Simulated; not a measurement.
Run report: Si, single-point calculation

The run: single-point calculation of Si (Imm2, 8 atoms in the cell). Method and program: DFT PBE+D3(BJ), scalar-relativistic, plane waves, PAW, no spin polarisation.

The structure derives from a Materials Project entry. It belongs to a series of runs on one base structure; here: atom 1 (Si) moved -0.180 A along Cartesian [1 -1 0]. Figures and captions count atoms from 1; the log counts them from 0 in places.

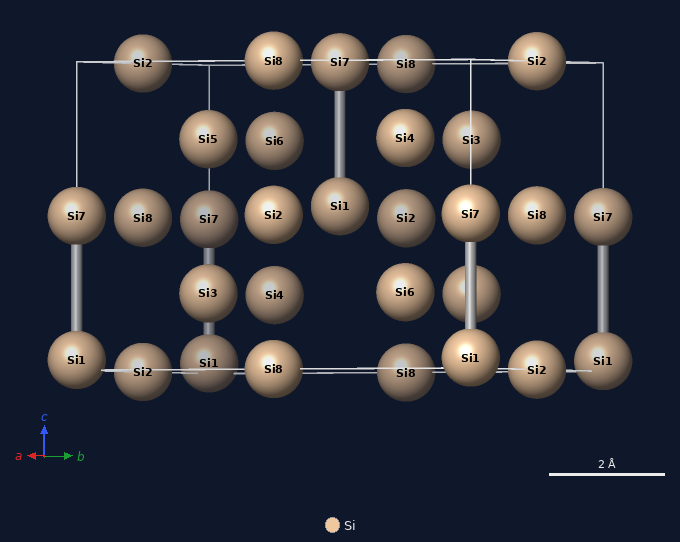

**Figure 1.** The structure (ball-and-stick view of the cell 2 times as large as that of the calculation, set on its symmetry axes, seen at an oblique angle; atoms are numbered from 1 in the order of the input).

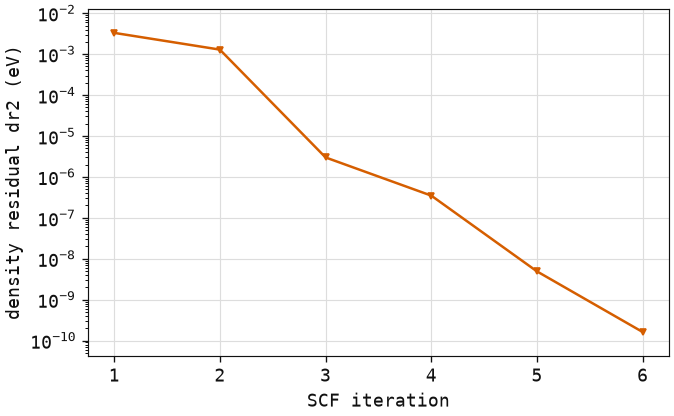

**Figure 2.** Convergence of the self-consistent field: density residual dr2 against the SCF iteration. The residual falls at every step.

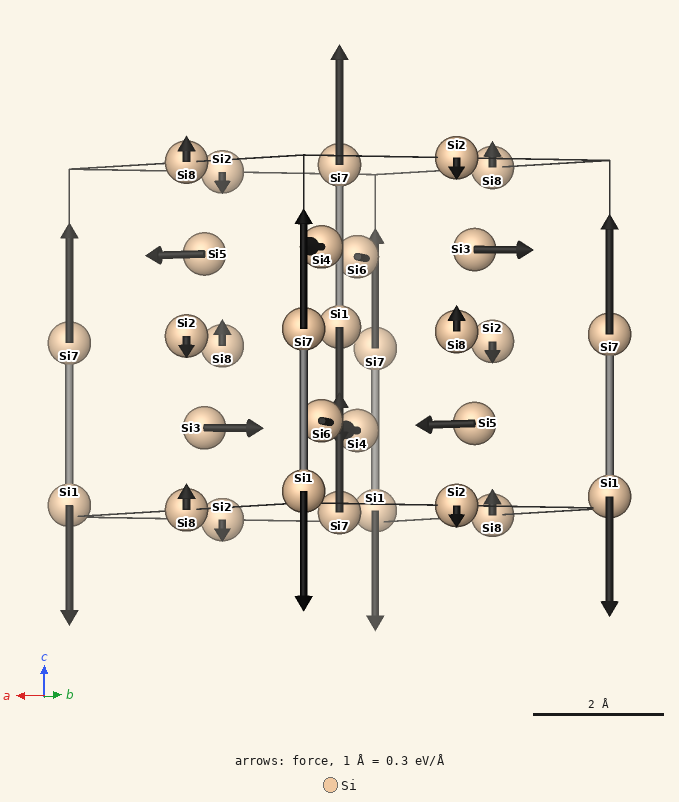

**Figure 3.** Forces on the atoms as black arrows (ball-and-stick view of the cell 2 times as large as that of the calculation, set on its symmetry axes, seen at an oblique angle; bonded neighbours outside the cell are drawn too; atoms are numbered from 1 in the order of the input). The largest act on Si1, Si7 (0.56 eV/Å); Si3, Si4, Si5, Si6 (0.29 eV/Å). The geometry is not a stationary point of this energy.

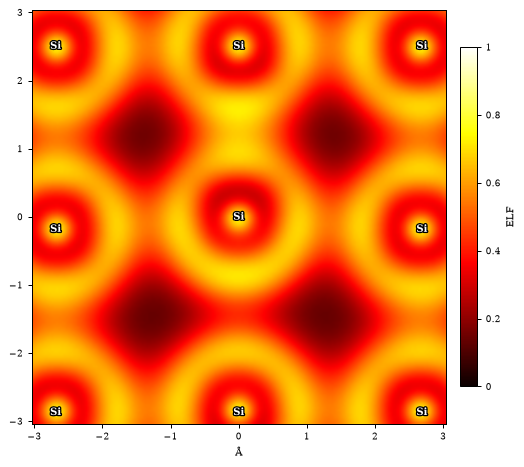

**Figure 4.** Electron localisation function on the (010) plane of the conventional cell. Atoms in the plane: Si. Si–Si (2.51 Å): the ELF peaks at about 0.70 between the atoms (a shared electron pair). Core electrons are frozen (PAW), so the fields are smoothed inside the atomic spheres.

These pictures come from the run below.

### Input
```yaml
crystal:
  lattice:
    - [0.0, 3.801040887, 3.801040887]
    - [3.801040887, 0.0, 3.801040887]
    - [3.801040887, 3.801040887, 0.0]
  atoms:
    - { symbol: Si, position: [0.0334853595, -0.0334853595, 0.0] }
    - { symbol: Si, position: [0.0, 0.0, 0.5] }
    - { symbol: Si, position: [0.0, 0.5, 0.0] }
    - { symbol: Si, position: [0.0, 0.5, 0.5] }
    - { symbol: Si, position: [0.5, 0.0, 0.0] }
    - { symbol: Si, position: [0.5, 0.0, 0.5] }
    - { symbol: Si, position: [0.5, 0.5, 0.0] }
    - { symbol: Si, position: [0.5, 0.5, 0.5] }
basis:
  ecutwfc: 420
kpoints:
  mp_grid: { grid: [14, 14, 14] }
hamiltonian:
  xc: pbe
  dispersion: d3bj
scf:
  occupations: { method: gaussian, width: 0.15 }
output:
  forces: true
  stress: true
  eigenvalues: true
  write_density: true
  write_potential: true
  elf: true
  volumetric_format: npy
```

Launched with:
```bash
dft run input.yaml --threads 1 --pin off --max-ram 2560MiB --backend cpu --events-out ev --progress --plain --runs-dir out
```

### What the program printed
```
Engine: dft, aarch64-unknown-linux-gnu
Pseudopotentials: kind: paw
Pseudopotential: Si, paw, valence charge 4, recommended cutoff 420 eV (normal), Si.paw
Functional definition: PBE
  parameter kappa = 0.804
  parameter beta = 0.06672455060314922
  exchange = pbe_x(kappa = kappa, mu = beta*pi^2/3)
  correlation = pbe_c(beta = beta)
Crystal: 8 atoms, lattice volume = 109.834 Å³
Basis set: ecut = 420 eV, 2109 PW (Γ), exchange–correlation on 72×72×72 points (8 copies of the dense FFT grid, shifted against one another)
Bands: 24, of which v1, the nominal top of the filled ones, is band 16 counted from 1 (15 counted from 0)
Symmetry: 4 space group operations
Space group: Imm2 (ITA 44), of the structure as read, at distance tolerance 4.8e-5 Å
k-points: 428 of 2744 (time reversal used)
Non-local potential: Si, projectors of the file, l = 0: 2, l = 1: 2, l = 2: 2
PAW form: soft (Blöchl's): semilocal exchange-correlation on the pseudo side does not see the compensation charge
PAW one-centre angular grid: Si, 110 points (default); XC on 64 Gauss nodes
Initial density: superposition of atomic densities (neutral atoms: chi_scale 0, normalization atom), corrected by the library's trained network
Initial wavefunctions: pseudopotential atomic-orbital guess
Functional: x = pbe(κ = 0.804, μ = 0.2195149727645171), c = pbe(β = 0.06672455060314922)
SCF iter   1: F=—  HF=-5085.732534 eV  |F-HF|=—  |Δ(HF+E_count)|=         —  Δρ=2.05e-3  dr2=3.31e-3  ethr=1.77e-3  ⟨swp⟩=6.8  Hψ=57849  notcnv=0
preconditioner: auto → Kerker (q_TF=auto, 2.221 Å⁻¹)  [metal: Δε(μ)=0.004 eV  Ē_g=8.271 eV  σ=0.150 eV  W_gap=0.01  n_scr=14 (ndim 8)  ℏωp=20.0 eV  f_vac=0.000  D(μ)=3.03/eV (n_scr^D=14)]
SCF iter   2: F=—  HF=-5085.732976 eV  |F-HF|=—  |Δ(HF+E_count)|=   4.42e-4  Δρ=1.27e-3  dr2=1.29e-3  ethr=1.03e-5  ⟨swp⟩=2.0  Hψ=15467  notcnv=0
SCF iter   3: F=—  HF=-5085.733028 eV  |F-HF|=—  |Δ(HF+E_count)|=   5.19e-5  Δρ=7.60e-5  dr2=2.99e-6  ethr=4.02e-6  ⟨swp⟩=2.0  Hψ=16429  notcnv=0
SCF iter   4: F=—  HF=-5085.732928 eV  |F-HF|=—  |Δ(HF+E_count)|=   9.98e-5  Δρ=2.21e-5  dr2=3.49e-7  ethr=9.33e-9  ⟨swp⟩=2.6  Hψ=15856  notcnv=0
iter 5 did not close the SCF: its close was put off for the readings that it lacked (scf_convergence_deferred on its scf_iter line)
SCF iter   5: F=-5085.732928 eV  HF=-5085.732928 eV  |F-HF|=3.47e-10  |Δ(HF+E_count)|=   5.82e-8  Δρ=2.49e-6  dr2=4.91e-9  ethr=1.09e-9  ⟨swp⟩=2.6  Hψ=15733  notcnv=0
SCF iter   6: F=-5085.732928 eV  HF=-5085.732928 eV  |F-HF|=1.00e-11  |Δ(HF+E_count)|=  6.20e-10  Δρ=4.07e-7  dr2=1.62e-10  ethr=1.54e-11  ⟨swp⟩=9.1  Hψ=63053  notcnv=0
SCF 1 converged in 6 iterations: F = -5085.732928 eV  dr2 = 1.62e-10
  greatest PAW one-centre occupation: 0.675 electrons in one spin orbital (limit 2), on the Si atom at site 7 (counted from 0), in its partial waves of l = 0
SCF converged after 6 iterations
Free energy (F): -5085.732928 eV
Harris-Foulkes:  -5085.732928 eV  (|F-HF|=1.00e-11)
Internal energy: -5085.698808 eV  (E = F + TS)
E sigma→0 (E₀):  -5085.715868 eV
Entropy (-TS):   -0.034120 eV (-4.265 meV/atom)
Fermi energy:    11.500672 eV
--- Per-component energies (eV) ---
  E_band       = 178.134958
  E_kinetic    = 337.406703
  E_local      = 34.042910  (includes V_loc(G=0)·N_el)
  E_nonlocal   = 203.327318
  E_hartree    = 3.380140
  E_xc         = -452.179255
  E_vxc        = -387.993037  (∫ρ·V_xc dr)
  E_paw        = -4097.435603  (= ΣΔE_a)
  E_vpaw       = -15.409253  (= ΣTr[D̂ρ^β])
  E_aug_tail   = 0.000057  (compensation charges beyond the density's cutoff)
  E_ewald      = -1110.620850
  E_disp       = -3.620227  (pairwise vdW)
  E_smearing   = -0.034120  (= −TS)
  E_closure    = 0.000000  (closes the sum)
  Σ components = -5085.732928   (vs F -5085.732928, Δ=0.00e0)
--- Forces (eV/Å), atoms counted from 1 ---
  atom   1  Si     0.39579691    -0.39579691     0.00000000
  atom   2  Si     0.07362745    -0.07362745     0.00000000
  atom   3  Si    -0.13584759    -0.14294593    -0.21501754
  atom   4  Si     0.14294593     0.13584759    -0.21501754
  atom   5  Si     0.14294593     0.13584759     0.21501754
  atom   6  Si    -0.13584759    -0.14294593     0.21501754
  atom   7  Si    -0.39583300     0.39583300     0.00000000
  atom   8  Si    -0.08778813     0.08778813     0.00000000
  max |Σ_I F_I| component: 8.82e-8 eV/Å
--- Stress (GPa, compression-positive) ---
       -0.113656      -0.173573       0.000000
       -0.173573      -0.113656       0.000000
        0.000000       0.000000      -0.203720
  P = ⅓ Tr σ = -0.1437 GPa (-1.437 kbar)
--- Band table (eV; the first three rows and the last of 428) ---
  k-point 0: bands = ["-3.5003", "3.4620", "3.6082", "3.6974", "3.7078", "4.1428", "4.1633", "4.2350", "4.3292", "5.8548", "5.8564", "5.8577", "6.9157", "6.9289", "6.9843", "14.7105", "14.7574", "14.7942", "14.8082", "14.8337", "14.8590", "15.7586", "15.8087", "15.8091"]
  k-point 1: bands = ["-3.4618", "2.8301", "3.4365", "3.5061", "3.6263", "4.2908", "4.4076", "4.4759", "5.0529", "5.4777", "5.5546", "5.6621", "7.2221", "7.2919", "7.4095", "13.9714", "14.1006", "14.2360", "14.7861", "14.8644", "14.8910", "16.1701", "16.3219", "16.4006"]
  k-point 2: bands = ["-3.3465", "1.9363", "3.2183", "3.3153", "3.4415", "4.6898", "4.8164", "4.9040", "4.9657", "5.0587", "5.1867", "6.1662", "7.9143", "8.0011", "8.1305", "12.9140", "13.0522", "13.1920", "14.8847", "14.9651", "14.9901", "16.7507", "16.8891", "16.9439"]
  k-point 427: bands = ["-1.0281", "-0.9897", "1.2202", "1.4783", "1.4851", "1.7629", "8.1481", "8.1763", "8.2090", "8.2180", "8.9343", "8.9713", "9.7068", "9.7635", "10.2454", "10.5534", "10.5615", "10.9022", "11.4662", "11.6972", "11.7213", "11.9010", "16.9572", "16.9914"]
```

### Summary

| quantity | value |
| --- | --- |
| outcome | converged |
| space group (tolerance 0.01 Å) | Imm2 (44) |
| electrons treated | 32 |
| free energy | −5085.7329 eV |
| Fermi energy | 11.501 eV |
| gap on the k-point mesh | none (metallic) |
| pressure | −0.14 GPa |
| largest force (length of the vector) | 0.560 eV/Å |
| hardware | 1 thread of Arm Neoverse V2, 24 GiB of memory available, shared host |
| wall time | 99 s |
| peak memory | 1.1 GiB |
